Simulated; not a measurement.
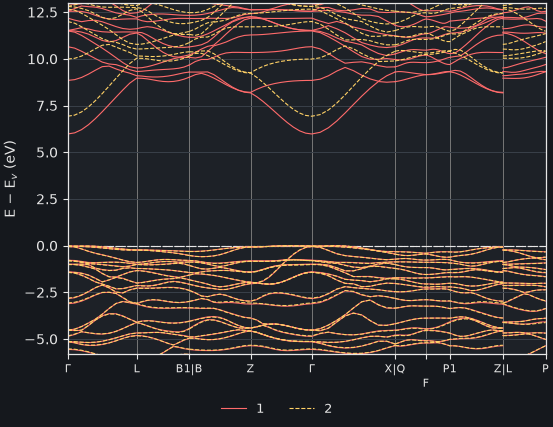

Band structures of Al₂O₃, space group R-3 (No. 148), 10 atoms in the primitive cell (a = 4.798 Å, c = 13.388 Å (hexagonal axes)), by two methods on the same cell. Each is counted from its own valence-band top.

### Which curve is which? The methods: LDA, r2SCAN.

1 is LDA; 2 is r2SCAN. LDA gives a gap of 5.98 eV along the path and r2SCAN gives a gap of 6.93 eV along the path.

Settings. LDA: built-in PAW, no spin polarisation, no spin-orbit coupling, 5×5×5 k mesh, 420 eV cutoff, Fermi-Dirac smearing of 0.05 eV. r2SCAN: built-in PAW, no spin polarisation, no spin-orbit coupling, 5×5×5 k mesh, 500 eV cutoff, Fermi-Dirac smearing of 0.05 eV.

In reduced coordinates of the cell that was run, L is (0.5, 0, 0), B1 is (0.5, 0.231, −0.231), B is (0.769, 0.5, 0.231), Z is (0.5, 0.5, 0.5), X is (0.365, 0, −0.365), Q is (0.635, 0.365, 0), F is (0.5, 0.5, 0), P1 is (0.635, 0.635, 0.231) and P is (0.769, 0.365, 0.365). Bands are joined in order of energy. The cell is at −4 GPa in LDA and 1 GPa in r2SCAN. The PAW data sets were made with another functional. LDA, GGA and most meta-GGA functionals understate gaps. The usual form of Al2O3 is corundum.

Wall-clock times with 10 atoms in the input: LDA band structure, 4.6 s on 4 threads of Arm Neoverse V1; r2SCAN band structure, 12 s on 4 threads of Arm Neoverse V2. This isn't a like-for-like benchmark. The hosts were shared with other jobs. The program was a development build.
